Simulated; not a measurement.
YbZn15S16 (cell charge +1, with a compensating background) (cell with a defect)

Input

```
crystal:
  lattice:
    - [-5.4423572611, -5.4423572611, 5.4423572611]
    - [5.4423572611, 5.4423572611, 5.4423572611]
    - [-5.4423572611, 5.4423572611, -5.4423572611]
  atoms:
    - { symbol: Yb, position: [0.25, 0.5, 0.25], spin: 1.0 }
    - { symbol: Zn, position: [0.5042857916, 0.5, -0.0040816493] }
    - { symbol: Zn, position: [0.25, 0.7542857916, -0.0040816493] }
    - { symbol: Zn, position: [0.75, 0.5, 0.75] }
    - { symbol: Zn, position: [0.5040816493, 0.7540816493, 0.7583674409] }
    - { symbol: Zn, position: [0.25, 0.0, 0.75] }
    - { symbol: Zn, position: [-0.0040816493, 0.5, 0.5042857916] }
    - { symbol: Zn, position: [0.7583674409, 0.7540816493, 0.5040816493] }
    - { symbol: Zn, position: [0.5040816493, 0.0083674409, 0.5040816493] }
    - { symbol: Zn, position: [0.25, 0.2459183507, 0.5042857916] }
    - { symbol: Zn, position: [-0.0040816493, 0.7542857916, 0.25] }
    - { symbol: Zn, position: [0.75, 0.0, 0.25] }
    - { symbol: Zn, position: [0.5042857916, 0.2459183507, 0.25] }
    - { symbol: Zn, position: [-0.0042857916, -0.0083674409, -0.0042857916] }
    - { symbol: Zn, position: [0.7416325591, 0.2457142084, -0.0042857916] }
    - { symbol: Zn, position: [-0.0042857916, 0.2457142084, 0.7416325591] }
    - { symbol: S, position: [-0.0291808891, 0.2208191109, -0.0291808891] }
    - { symbol: S, position: [0.25, 0.2488215978, 0.7531227469] }
    - { symbol: S, position: [-0.0011784022, 0.5, 0.7531227469] }
    - { symbol: S, position: [0.5011784022, 0.2543011492, 0.5011784022] }
    - { symbol: S, position: [0.25, 0.5, 0.5291808891] }
    - { symbol: S, position: [0.0043011492, 0.7511784022, 0.5011784022] }
    - { symbol: S, position: [0.7531227469, 0.2488215978, 0.25] }
    - { symbol: S, position: [0.5291808891, 0.5, 0.25] }
    - { symbol: S, position: [0.25, 0.7791808891, 0.25] }
    - { symbol: S, position: [-0.0011784022, 0.0031227469, 0.25] }
    - { symbol: S, position: [0.7531227469, 0.5, -0.0011784022] }
    - { symbol: S, position: [0.5011784022, 0.7511784022, 0.0043011492] }
    - { symbol: S, position: [0.25, 0.0031227469, -0.0011784022] }
    - { symbol: S, position: [0.7468772531, 0.7456988508, 0.7468772531] }
    - { symbol: S, position: [0.4956988508, -0.0031227469, 0.7468772531] }
    - { symbol: S, position: [0.7468772531, -0.0031227469, 0.4956988508] }
  host:
    lattice:
      - [0.0, 2.7211786305, 2.7211786305]
      - [2.7211786305, 0.0, 2.7211786305]
      - [2.7211786305, 2.7211786305, 0.0]
    atoms:
      - { symbol: Zn, position: [0.0, 0.0, 0.0] }
      - { symbol: S, position: [0.25, 0.25, 0.25] }
total_charge: 1
basis:
  ecutwfc: 420
  xc_grid: 2
kpoints:
  mp_grid: { grid: [2, 2, 2], shift: [0.5, 0.5, 0.5] }
hamiltonian:
  xc: pbe
  hubbard: { sites: [{ species: Yb, l: f, u_eff: 6.0 }] }
scf:
  occupations: { method: gaussian, width: 0.02 }
  lower_state_search: "off"
output:
  forces: true
  stress: false
  eigenvalues: true
  populations: true
  hubbard: { sites: [{ species: Yb, l: f }] }
  charged_corrections:
    defect_position: [0.25, 0.5, 0.25]
    epsilon: [[9.3731, 0.0, 0.0], [0.0, 9.3731, 0.0], [0.0, 0.0, 9.3731]]
  write_density: true
  write_potential: true
  elf: true
  volumetric_format: npy
magnetization:
  spin_polarized: true
relax:
  adjacent_minimum: "off"
  f_tol: 0.03
  max_steps: 40
checkpoint:
  read: start.run
  write: ck
  compress: false
  write_wavefunctions: false
  write_every: 100000
```

Launched as:

```sh
dft run input.yaml --threads 8 --pin off --max-ram 14336MiB --backend cpu --events-out ev --progress --plain --runs-dir out
```

The fields are those of the relaxed geometry.

The SCF solution may not be the lowest one; Hubbard U of 6 eV on Yb f only; spin-polarised.

The calculation used an electronic-structure code, DFT PBE+U, scalar-relativistic, plane waves, PAW.

Core electrons are frozen (PAW), and the valence fields are smoothed inside the atomic spheres.

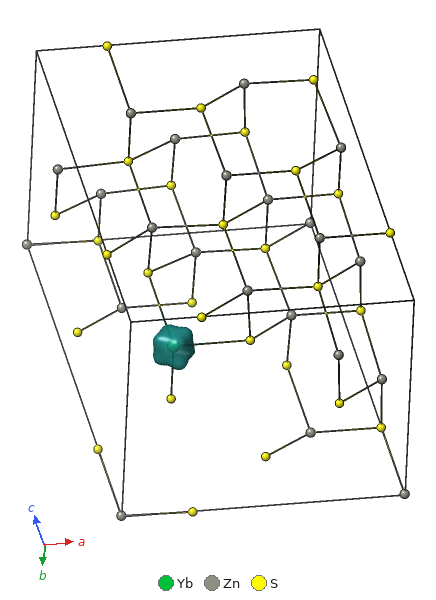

Figure 1. Isosurface of the spin density (up minus down) at +0.2 e/Å³ (teal), seen at an oblique angle. Sticks mark near contacts.

Question: Which atoms carry the moments, and with what signs?

Answer: The spin density sits on Yb: +0.9 μB in one cell of 32 atoms: a single local moment. The cell of the calculation (32 atoms) carries 1.0 μB of net spin moment.

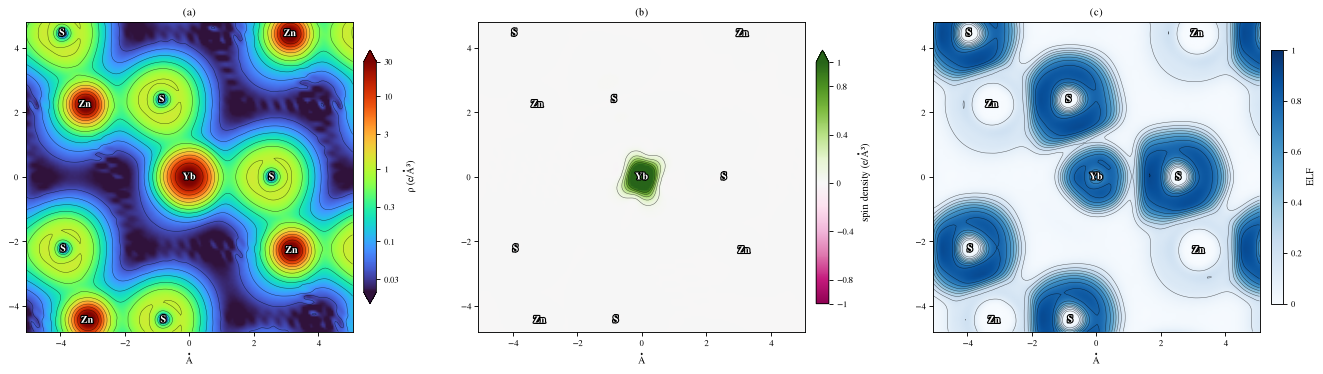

Figure 2. (a) valence pseudo-density; (b) spin density (up minus down); (c) electron localisation function on the (010) plane of the calculation cell.

Question: What does the map show?

Answer: The section cuts through Yb, Zn and S sites. Zn–S (2.34 Å): the density is about 0.49 e/Å³ at the midpoint; the ELF peaks at about 0.90 in the valence shell of S, 0.9 Å from its nucleus, and is about 0.55 at the midpoint. Yb–S (2.55 Å): the density is about 0.45 e/Å³ at the midpoint; the ELF peaks at about 0.90 in the valence shell of S, 0.9 Å from its nucleus, and is about 0.40 at the midpoint. Zn–S (2.37 Å): ρ is about 0.47 e/Å³ halfway; the ELF peaks at about 0.90 in the valence shell of S, 0.9 Å from its nucleus, and is about 0.55 at the midpoint. The density dies away to nearly zero in the voids. The features right at Yb lie inside the PAW spheres, where the map follows smoothed inner orbitals and isn't to be read closely.

Run time: the PBE+U relaxation behind this (32 atoms in its input) took 11 min of wall time on 8 threads of Arm Neoverse N1, with a peak memory of 4.4 GiB. The machine was shared, and the program was a development build.
